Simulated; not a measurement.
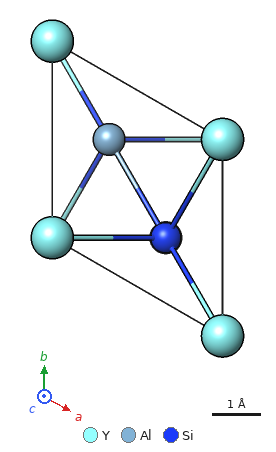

A crystal of YAl2Si2 (set up in P-3m1), before the relaxation. A ball-and-stick model of the cell of the calculation, seen along the c axis.

Theory: DFT PBE, scalar-relativistic, plane waves, PAW.

The input:
```yaml
crystal:
  lattice:
    - [4.17735481, 0.0, 0.0]
    - [-2.08867741, 3.61769533, 0.0]
    - [0.0, 0.0, 6.61597633]
  atoms:
    - { symbol: "Y", position: [0.0, 0.0, 0.0] }
    - { symbol: Al, position: [0.66666669, 0.33333334, 0.35734648] }
    - { symbol: Al, position: [0.33333334, 0.66666669, 0.64265352] }
    - { symbol: Si, position: [0.66666669, 0.33333334, 0.73818636] }
    - { symbol: Si, position: [0.33333334, 0.66666669, 0.26181367] }
basis:
  ecutwfc: 420
kpoints:
  mp_grid: { grid: [12, 12, 6] }
hamiltonian:
  xc: pbe
scf:
  occupations: { method: gaussian, width: 0.1 }
output:
  forces: true
  stress: true
  eigenvalues: true
relax:
  adjacent_minimum: "off"
  f_tol: 0.01
  max_steps: 80
  cell: { stress_tol: 0.05 }
```

Command:
```bash
dft run input.yaml --threads 1 --pin off --max-ram 2560MiB --backend cpu --events-out ev --progress --plain --runs-dir out
```

> Predict the outcome.

The largest moves relative to the cell, 0.014 Å, are those of Al2, Al3, Si4 and Si5. Al3 goes along +c. By element the largest moves are Al 0.014 Å, Si 0.014 Å. Y stays in place. The volume changes by +0.7 %, with a = b 4.177 → 4.204 Å (+0.6 %), c 6.616 → 6.580 Å (−0.5 %). Some distances before and after: Al2–Si5 2.493 → 2.507 Å, Al2–Si4 2.520 → 2.534 Å. The space group stays P-3m1 (No. 164). Over 3 accepted moves (4 points after the start) the energy falls by 6.3 meV per cell of the calculation. The largest force component goes from 0.16 to 0.003 eV/Å. Pressure: 0.75 GPa at the start and 0.00 GPa at the end. At 1 point the geometry stayed and the basis and grid were re-selected for the new cell (energy shift of 0.1 meV per cell of the calculation at most each time).

Step by step:

```csv
step,"E − E(0), meV/atom","largest force component, eV/Å","pressure, GPa","volume, Å³/atom",note
0,0.00,0.1626,0.75,19.997,
1,-1.08,0.0481,0.33,20.050,
2,-1.23,0.0095,0.02,20.139,
3,-1.23,0.0029,0.00,20.145,
4,-1.26,0.0030,0.00,20.145,"same geometry, new basis"
```

Timing: the PBE cell relaxation behind this (5 atoms in its input) needed 53 s of wall time on one thread of Intel Xeon Platinum 8375C (Ice Lake), with a peak memory of 0.54 GiB. The host was shared, so the time is rough. The program was a development build.
